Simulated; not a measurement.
**HgO: how the settings move a single-point run**

Aim: see which settings change the result for HgO, by how much, and at what cost.

Program: an electronic-structure code. Level of theory: reference: DFT, PBEsol, plane waves, PAW. These are calculated values, not measurements.

1 further run of the same task is left out (it didn't finish).

## (1) Starting point

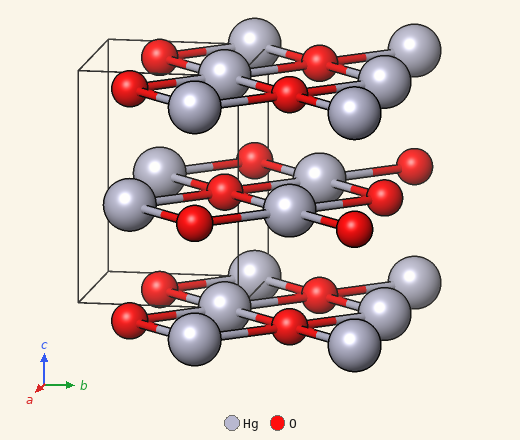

The starting structure, seen slightly off an axis (mercury light grey, oxygen red). 2×2×1 cells are drawn. Atoms on the faces are drawn again on the opposite ones. The cell drawn here is the conventional one.

As a file:

```
CELL_PARAMETERS angstrom
-1.69304 2.46404 1.69309
1.69304 -2.46404 1.69309
1.69304 2.46404 -1.69309
ATOMIC_POSITIONS crystal
Hg 0.08500 0.08500 0.00000
O 0.58500 0.08500 0.50000
```

## (2) Baseline

Input file input.yaml:

```yaml
crystal:
  lattice:
    - [-1.6930350784, 2.4640447998, 1.6930940089]
    - [1.6930350784, -2.4640447998, 1.6930940089]
    - [1.6930350784, 2.4640447998, -1.6930940089]
  atoms:
    - { symbol: Hg, position: [0.085, 0.085, 0.0] }
    - { symbol: O, position: [0.585, 0.085, 0.5] }
kpoints:
  mp_grid: { grid: [8, 8, 8] }
hamiltonian:
  xc: pbesol
scf:
  occupations: { method: fermi_dirac, width: 0.02 }
  n_extra_bands: 4
output:
  forces: true
  stress: true
  eigenvalues: true
  write_density: true
  write_potential: true
  elf: true
  volumetric_format: npy
```

On the command line:

```bash
dft run input.yaml --threads 4 --pin off --max-ram 3686MiB --backend cpu --events-out ev --progress --plain --runs-dir out
```

The program printed (excerpt; [...] marks lines left out):

```text
Warning: 8 symmetry operations that the atoms keep within the bar at which the run's group was sought (crystal.symmetry.tolerance 1.0e-5, or twice it) were not taken beside the 8 unitary ones that the detection took (of a slab, those that keep its plane). If the more symmetric cell is [...]
Warning: RAYON_NUM_THREADS=4 ignored (pool sized by the plan → 4); use --threads N
scf.n_extra_bands = 4 over 13 filled bands (N_el = 26.0): the run solves 17 bands
[...]
Pseudopotentials: kind: paw
Pseudopotential: Hg, paw, valence charge 20, recommended cutoff 420 eV (normal), Hg.paw
Pseudopotential: O, paw, valence charge 6, recommended cutoff 420 eV (normal), O.paw
Functional definition: PBEsol
[...]
Crystal: 2 atoms, lattice volume = 28.252 Å³
Basis set: ecut = 420 eV, 537 PW (Γ), exchange–correlation on 48×48×48 points (8 copies of the dense FFT grid, shifted against one another)
Bands: 17, of which v1, the nominal top of the filled ones, is band 13 counted from 1 (12 counted from 0)
Symmetry: 8 space group operations
Space group: Immm (ITA 71), of the structure as read, at distance tolerance 3.0e-5 Å
k-points: 95 of 512
[...]
SCF iter   1: F=—  HF=-14226.749821 eV  |F-HF|=—  |Δ(HF+E_count)|=         —  Δρ=1.43e-2  dr2=4.83e-2  ethr=1.77e-3  ⟨swp⟩=5.2  Hψ=7441  notcnv=0
[...]
SCF iter   6: F=-14226.738278 eV  HF=-14226.738278 eV  |F-HF|=2.56e-8  |Δ(HF+E_count)|=   1.26e-6  Δρ=2.11e-5  dr2=7.93e-8  ethr=3.85e-10  ⟨swp⟩=5.8  Hψ=9535  notcnv=0
[...]
SCF converged after 6 iterations
Free energy (F): -14226.738278 eV
[...]
E sigma→0 (E₀):  -14226.737906 eV
Entropy (-TS):   -0.000744 eV (-0.372 meV/atom)
Fermi energy:    13.444511 eV
[...]
--- Forces (eV/Å), atoms counted from 1 ---
  atom   1  Hg    -0.00000000     0.00000000    -0.00000000
  atom   2  O      0.00000000     0.00000000     0.00000000
[...]
--- Stress (GPa, compression-positive) ---
       -0.302337      -0.000000      -0.000000
       -0.000000       0.318953       0.000000
       -0.000000       0.000000      -0.303745
  P = ⅓ Tr σ = -0.0957 GPa (-0.957 kbar)
--- Band table (eV; the first three rows and the last of 95) ---
  k-point 0: bands = ["-99.9528", "-48.4007", "-48.4007", "-48.3841", "-4.3996", "7.6297", "7.7512", "7.7513", "8.0913", "8.1392", "10.8039", "11.2853", "11.2855", "11.4531", "26.5335", "29.6862", "30.4641"]
[...]
```

Run time: 0.83 s. Hardware: 4 threads of an Arm CPU, shared host; peak memory 0.33 GiB.

## (3) Changing settings: dr2_threshold 1.0e-12

input.yaml: that of step 2 with these lines changed.

```diff
@@ -15,2 +15,4 @@
   n_extra_bands: 4
+  convergence: { dr2_threshold: 1.0e-12 }
+  max_iter: 87
 output:
@@ -19,5 +21 @@
   eigenvalues: true
-  write_density: true
-  write_potential: true
-  elf: true
-  volumetric_format: npy
```

On the command line:

```bash
dft run input.yaml --threads 4 --pin off --max-ram 3686MiB --backend cpu --events-out ev --progress --plain --runs-dir out
```

The program printed (excerpt; [...] marks lines left out):

```text
Warning: 8 symmetry operations that the atoms keep within the bar at which the run's group was sought (crystal.symmetry.tolerance 1.0e-5, or twice it) were not taken beside the 8 unitary ones that the detection took (of a slab, those that keep its plane). If the more symmetric cell is [...]
Warning: RAYON_NUM_THREADS=4 ignored (pool sized by the plan → 4); use --threads N
scf.n_extra_bands = 4 over 13 filled bands (N_el = 26.0): the run solves 17 bands
[...]
[... 4 set-up lines as earlier in the session ...]
[...]
Crystal: 2 atoms, lattice volume = 28.252 Å³
Basis set: ecut = 420 eV, 537 PW (Γ), exchange–correlation on 48×48×48 points (8 copies of the dense FFT grid, shifted against one another)
Bands: 17, of which v1, the nominal top of the filled ones, is band 13 counted from 1 (12 counted from 0)
[... 2 set-up lines as earlier in the session ...]
k-points: 95 of 512
[...]
SCF iter   1: F=—  HF=-14226.749821 eV  |F-HF|=—  |Δ(HF+E_count)|=         —  Δρ=1.43e-2  dr2=4.83e-2  ethr=1.77e-3  ⟨swp⟩=5.2  Hψ=7441  notcnv=0
[...]
SCF iter  10: F=-14226.738278 eV  HF=-14226.738278 eV  |F-HF|=7.28e-12  |Δ(HF+E_count)|=    0.00e0  Δρ=5.32e-8  dr2=5.37e-13  ethr=1.00e-12  ⟨swp⟩=4.3  Hψ=5358  notcnv=0
[...]
SCF converged after 10 iterations
Free energy (F): -14226.738278 eV
[...]
E sigma→0 (E₀):  -14226.737906 eV
Entropy (-TS):   -0.000744 eV (-0.372 meV/atom)
Fermi energy:    13.444464 eV
[...]
--- Forces (eV/Å), atoms counted from 1 ---
  atom   1  Hg    -0.00000000     0.00000000     0.00000000
  atom   2  O      0.00000000     0.00000000     0.00000000
[...]
--- Stress (GPa, compression-positive) ---
       -0.301352      -0.000000      -0.000000
       -0.000000       0.319690       0.000000
       -0.000000       0.000000      -0.302760
  P = ⅓ Tr σ = -0.0948 GPa (-0.948 kbar)
--- Band table (eV; the first three rows and the last of 95) ---
  k-point 0: bands = ["-99.9532", "-48.4011", "-48.4011", "-48.3844", "-4.3995", "7.6296", "7.7510", "7.7511", "8.0911", "8.1390", "10.8038", "11.2853", "11.2855", "11.4531", "26.5331", "29.6862", "30.4641"]
[...]
```

Run time: 0.77 s. Hardware: 4 threads of an Arm CPU, shared host; peak memory 0.32 GiB.

Same state: the changed convergence setting leaves the energy within 0.5 meV/atom.

## (4) Changing settings: occupations.width 0.001

input.yaml: that of step 2 with these lines changed.

```diff
@@ -13,3 +13,3 @@
 scf:
-  occupations: { method: fermi_dirac, width: 0.02 }
+  occupations: { method: fermi_dirac, width: 0.001 }
   n_extra_bands: 4
@@ -19,5 +19 @@
   eigenvalues: true
-  write_density: true
-  write_potential: true
-  elf: true
-  volumetric_format: npy
```

On the command line:

```bash
dft run input.yaml --threads 4 --pin off --max-ram 3686MiB --backend cpu --events-out ev --progress --plain --runs-dir out
```

The program printed (excerpt; [...] marks lines left out):

```text
Warning: 8 symmetry operations that the atoms keep within the bar at which the run's group was sought (crystal.symmetry.tolerance 1.0e-5, or twice it) were not taken beside the 8 unitary ones that the detection took (of a slab, those that keep its plane). If the more symmetric cell is [...]
Warning: RAYON_NUM_THREADS=4 ignored (pool sized by the plan → 4); use --threads N
scf.n_extra_bands = 4 over 13 filled bands (N_el = 26.0): the run solves 17 bands
[...]
[... 4 set-up lines as earlier in the session ...]
[...]
Crystal: 2 atoms, lattice volume = 28.252 Å³
Basis set: ecut = 420 eV, 537 PW (Γ), exchange–correlation on 48×48×48 points (8 copies of the dense FFT grid, shifted against one another)
Bands: 17, of which v1, the nominal top of the filled ones, is band 13 counted from 1 (12 counted from 0)
[... 2 set-up lines as earlier in the session ...]
k-points: 95 of 512
[...]
SCF iter   1: F=—  HF=-14226.749340 eV  |F-HF|=—  |Δ(HF+E_count)|=         —  Δρ=1.43e-2  dr2=4.82e-2  ethr=1.77e-3  ⟨swp⟩=5.0  Hψ=7448  notcnv=0
[...]
SCF iter   6: F=-14226.737821 eV  HF=-14226.737821 eV  |F-HF|=6.18e-11  |Δ(HF+E_count)|=   6.68e-9  Δρ=3.37e-6  dr2=1.11e-9  ethr=2.52e-10  ⟨swp⟩=2.1  Hψ=5650  notcnv=0
[...]
SCF converged after 6 iterations
Free energy (F): -14226.737821 eV
[...]
E sigma→0 (E₀):  -14226.737815 eV
Entropy (-TS):   -0.000012 eV (-0.006 meV/atom)
Fermi energy:    13.468991 eV
[...]
--- Forces (eV/Å), atoms counted from 1 ---
  atom   1  Hg    -0.00000000    -0.00000000     0.00000000
  atom   2  O      0.00000000     0.00000000     0.00000000
[...]
--- Stress (GPa, compression-positive) ---
       -0.278911      -0.000000      -0.000000
       -0.000000       0.298186       0.000000
       -0.000000       0.000000      -0.279657
  P = ⅓ Tr σ = -0.0868 GPa (-0.868 kbar)
--- Band table (eV; the first three rows and the last of 95) ---
  k-point 0: bands = ["-99.9513", "-48.3992", "-48.3992", "-48.3832", "-4.3992", "7.6307", "7.7520", "7.7521", "8.0920", "8.1405", "10.8041", "11.2857", "11.2859", "11.4534", "26.5332", "29.6864", "30.4646"]
[...]
```

It took 0.63 s on 4 threads of an Arm CPU, shared host; peak memory 0.32 GiB.

Changing the smearing hardly moves the energy: 0.0 meV/atom.

## (5) Changed: eigensolver.kind dense

input.yaml: that of step 2 with these lines changed.

```diff
@@ -15,2 +15,3 @@
   n_extra_bands: 4
+  eigensolver: { kind: dense }
 output:
@@ -19,5 +20 @@
   eigenvalues: true
-  write_density: true
-  write_potential: true
-  elf: true
-  volumetric_format: npy
```

On the command line:

```bash
dft run input.yaml --threads 4 --pin off --max-ram 3686MiB --backend cpu --events-out ev --progress --plain --runs-dir out
```

The program printed (excerpt; [...] marks lines left out):

```text
Warning: 8 symmetry operations that the atoms keep within the bar at which the run's group was sought (crystal.symmetry.tolerance 1.0e-5, or twice it) were not taken beside the 8 unitary ones that the detection took (of a slab, those that keep its plane). If the more symmetric cell is [...]
Warning: RAYON_NUM_THREADS=4 ignored (pool sized by the plan → 4); use --threads N
scf.n_extra_bands = 4 over 13 filled bands (N_el = 26.0): the run solves 17 bands
[...]
[... 4 set-up lines as earlier in the session ...]
[...]
Crystal: 2 atoms, lattice volume = 28.252 Å³
Basis set: ecut = 420 eV, 537 PW (Γ), exchange–correlation on 48×48×48 points (8 copies of the dense FFT grid, shifted against one another)
Bands: 17, of which v1, the nominal top of the filled ones, is band 13 counted from 1 (12 counted from 0)
[... 2 set-up lines as earlier in the session ...]
k-points: 95 of 512
[...]
Eigensolver: Dense (95 Hₖ)
[...]
SCF iter   1: F=—  HF=-14226.750543 eV  |F-HF|=—  |Δ(HF+E_count)|=         —  Δρ=1.44e-2  dr2=4.94e-2  ethr=1.00e-1
[...]
SCF iter   6: F=-14226.738278 eV  HF=-14226.738278 eV  |F-HF|=2.37e-8  |Δ(HF+E_count)|=   1.28e-6  Δρ=2.16e-5  dr2=8.25e-8  ethr=5.66e-9
[...]
SCF converged after 6 iterations
Free energy (F): -14226.738278 eV
[...]
E sigma→0 (E₀):  -14226.737906 eV
Entropy (-TS):   -0.000744 eV (-0.372 meV/atom)
Fermi energy:    13.444488 eV
[...]
--- Forces (eV/Å), atoms counted from 1 ---
  atom   1  Hg    -0.00000000    -0.00000000     0.00000000
  atom   2  O      0.00000000     0.00000000     0.00000000
[...]
--- Stress (GPa, compression-positive) ---
       -0.302432      -0.000000      -0.000000
       -0.000000       0.318887       0.000000
       -0.000000       0.000000      -0.303840
  P = ⅓ Tr σ = -0.0958 GPa (-0.958 kbar)
--- Band table (eV; the first three rows and the last of 95) ---
  k-point 0: bands = ["-99.9528", "-48.4007", "-48.4007", "-48.3841", "-4.3996", "7.6297", "7.7512", "7.7513", "8.0913", "8.1392", "10.8039", "11.2853", "11.2855", "11.4530", "26.5335", "29.6862", "30.4641"]
[...]
```

Wall time 24 s (4 threads of an Arm CPU, shared host); peak memory 0.82 GiB.

Energy and cycle count are those of the reference, so the change (solver) left the result and the number of cycles as they were.

## (6) Changing settings: mixing.ndim 2

input.yaml: that of step 2 with these lines changed.

```diff
@@ -15,2 +15,4 @@
   n_extra_bands: 4
+  mixing: { ndim: 2 }
+  max_iter: 87
 output:
@@ -19,5 +21 @@
   eigenvalues: true
-  write_density: true
-  write_potential: true
-  elf: true
-  volumetric_format: npy
```

On the command line:

```bash
dft run input.yaml --threads 4 --pin off --max-ram 3686MiB --backend cpu --events-out ev --progress --plain --runs-dir out
```

The program printed (excerpt; [...] marks lines left out):

```text
Warning: 8 symmetry operations that the atoms keep within the bar at which the run's group was sought (crystal.symmetry.tolerance 1.0e-5, or twice it) were not taken beside the 8 unitary ones that the detection took (of a slab, those that keep its plane). If the more symmetric cell is [...]
Warning: RAYON_NUM_THREADS=4 ignored (pool sized by the plan → 4); use --threads N
scf.n_extra_bands = 4 over 13 filled bands (N_el = 26.0): the run solves 17 bands
[...]
[... 4 set-up lines as earlier in the session ...]
[...]
Crystal: 2 atoms, lattice volume = 28.252 Å³
Basis set: ecut = 420 eV, 537 PW (Γ), exchange–correlation on 48×48×48 points (8 copies of the dense FFT grid, shifted against one another)
Bands: 17, of which v1, the nominal top of the filled ones, is band 13 counted from 1 (12 counted from 0)
[... 2 set-up lines as earlier in the session ...]
k-points: 95 of 512
[...]
SCF iter   1: F=—  HF=-14226.749821 eV  |F-HF|=—  |Δ(HF+E_count)|=         —  Δρ=1.43e-2  dr2=4.83e-2  ethr=1.77e-3  ⟨swp⟩=5.2  Hψ=7441  notcnv=0
[...]
SCF iter  10: F=-14226.738278 eV  HF=-14226.738278 eV  |F-HF|=9.51e-9  |Δ(HF+E_count)|=   2.74e-8  Δρ=9.62e-6  dr2=2.20e-8  ethr=3.85e-10  ⟨swp⟩=2.0  Hψ=5142  notcnv=0
[...]
SCF converged after 10 iterations
Free energy (F): -14226.738278 eV
[...]
E sigma→0 (E₀):  -14226.737906 eV
Entropy (-TS):   -0.000744 eV (-0.372 meV/atom)
Fermi energy:    13.444507 eV
[...]
--- Forces (eV/Å), atoms counted from 1 ---
  atom   1  Hg    -0.00000000     0.00000000     0.00000000
  atom   2  O      0.00000000    -0.00000000     0.00000000
[...]
--- Stress (GPa, compression-positive) ---
       -0.301660      -0.000000      -0.000000
       -0.000000       0.319533       0.000000
       -0.000000       0.000000      -0.303067
  P = ⅓ Tr σ = -0.0951 GPa (-0.951 kbar)
--- Band table (eV; the first three rows and the last of 95) ---
  k-point 0: bands = ["-99.9531", "-48.4010", "-48.4009", "-48.3843", "-4.3995", "7.6296", "7.7511", "7.7512", "8.0912", "8.1391", "10.8039", "11.2853", "11.2855", "11.4531", "26.5334", "29.6862", "30.4641"]
[...]
```

It took 0.83 s on 4 threads of an Arm CPU, shared host; peak memory 0.32 GiB.

The changed mixing doesn't alter the result here (within 0.5 meV/atom).

## (7) Changed: ecutwfc 200

input.yaml: that of step 2 with these lines changed.

```diff
@@ -19,5 +19,3 @@
   eigenvalues: true
-  write_density: true
-  write_potential: true
-  elf: true
-  volumetric_format: npy
+basis:
+  ecutwfc: 200
```

On the command line:

```bash
dft run input.yaml --threads 4 --pin off --max-ram 3686MiB --backend cpu --events-out ev --progress --plain --runs-dir out
```

The program printed (excerpt; [...] marks lines left out):

```text
Warning: 8 symmetry operations that the atoms keep within the bar at which the run's group was sought (crystal.symmetry.tolerance 1.0e-5, or twice it) were not taken beside the 8 unitary ones that the detection took (of a slab, those that keep its plane). If the more symmetric cell is [...]
Warning: basis.ecutwfc = 200 eV is below the records' recommended 420 eV, and the density's cutoff is lower with it unless basis.ecutrho_ratio is high enough to keep the records' density cutoff: compare with a run at a higher cutoff
Warning: RAYON_NUM_THREADS=4 ignored (pool sized by the plan → 4); use --threads N
scf.n_extra_bands = 4 over 13 filled bands (N_el = 26.0): the run solves 17 bands
[...]
[... 4 set-up lines as earlier in the session ...]
[...]
Crystal: 2 atoms, lattice volume = 28.252 Å³
Basis set: ecut = 200 eV, 169 PW (Γ), exchange–correlation on 32×32×32 points (8 copies of the dense FFT grid, shifted against one another)
Bands: 17, of which v1, the nominal top of the filled ones, is band 13 counted from 1 (12 counted from 0)
[... 2 set-up lines as earlier in the session ...]
k-points: 95 of 512
[...]
SCF iter   1: F=—  HF=-14212.144370 eV  |F-HF|=—  |Δ(HF+E_count)|=         —  Δρ=1.71e-1  dr2=4.15e0  ethr=1.77e-3  ⟨swp⟩=4.6  Hψ=6876  notcnv=0
[...]
SCF iter   7: F=-14210.393159 eV  HF=-14210.393160 eV  |F-HF|=1.15e-8  |Δ(HF+E_count)|=   4.46e-7  Δρ=1.49e-5  dr2=4.52e-8  ethr=3.85e-10  ⟨swp⟩=2.9  Hψ=5647  notcnv=0
[...]
SCF converged after 7 iterations
Free energy (F): -14210.393159 eV
[...]
E sigma→0 (E₀):  -14210.392706 eV
Entropy (-TS):   -0.000908 eV (-0.454 meV/atom)
Fermi energy:    13.381685 eV
[...]
--- Forces (eV/Å), atoms counted from 1 ---
  atom   1  Hg    -0.00000000     0.00000000    -0.00000000
  atom   2  O      0.00000000    -0.00000000    -0.00000000
[...]
--- Stress (GPa, compression-positive) ---
      -17.345764       0.000000       0.000000
        0.000000     -19.708379      -0.000000
        0.000000      -0.000000     -17.336162
  P = ⅓ Tr σ = -18.1301 GPa (-181.301 kbar)
--- Band table (eV; the first three rows and the last of 95) ---
  k-point 0: bands = ["-103.1145", "-50.5660", "-50.5659", "-50.5004", "-5.3220", "7.3465", "7.5878", "7.5878", "7.6771", "7.6978", "10.5685", "11.7685", "11.7685", "12.0704", "26.7138", "31.0542", "31.1399"]
[...]
```

It took 0.45 s on 4 threads of an Arm CPU, shared host; peak memory 0.27 GiB.

Changing the cutoff moves the energy by +8.17 eV/atom, and the pressure goes from -0.1 to -18.1 GPa. The lower cutoff gives the higher energy: the smaller basis describes the state less well. The log warns that the cutoff is under what these potentials recommend, so the shift is basis error.

## (8) Comparison

```tsv
run	ending	energy change	pressure (GPa)	gap (eV)	force (eV/Å)	cycles	time
reference	converged	0	-0.1	0.00	0.00	6	0.83 s
1: dr2_threshold 1.0e-12	converged	0.0 meV/atom	-0.1	0.00	0.00	10	0.77 s
2: occupations.width 0.001	converged	0.0 meV/atom (σ→0)	-0.1	0.00	0.00	6	0.63 s
3: eigensolver.kind dense	converged	0.0 meV/atom	-0.1	0.00	0.00	6	24 s
4: mixing.ndim 2	converged	0.0 meV/atom	-0.1	0.00	0.00	10	0.83 s
5: ecutwfc 200	converged	+8.17 eV/atom	-18.1	0.00	0.00	7	0.45 s
```

Times don't compare one to one where runs were asked for different outputs or read a saved state (see the inputs); cycles may leave out searches for a lower state.

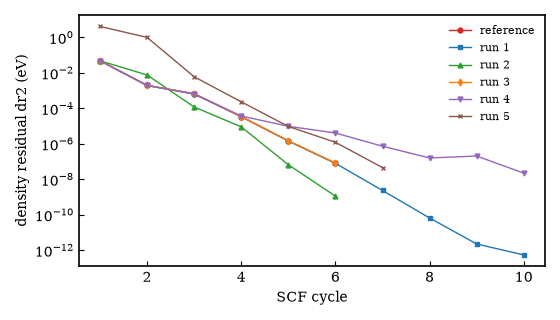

Residual by cycle in the longest SCF loop of each run; runs are numbered as in the table.

**Reading.** Semilocal functionals close small gaps, so the missing gap need not be the real solid's. Run 5 ran under the cutoff that the potentials recommend, as the log warns, so basis error is mixed into its values, and swamps them where the cutoff is far short. Of the variants the dearest is «eigensolver.kind dense» (24 s), the cheapest «ecutwfc 200» (0.45 s), on a shared host.
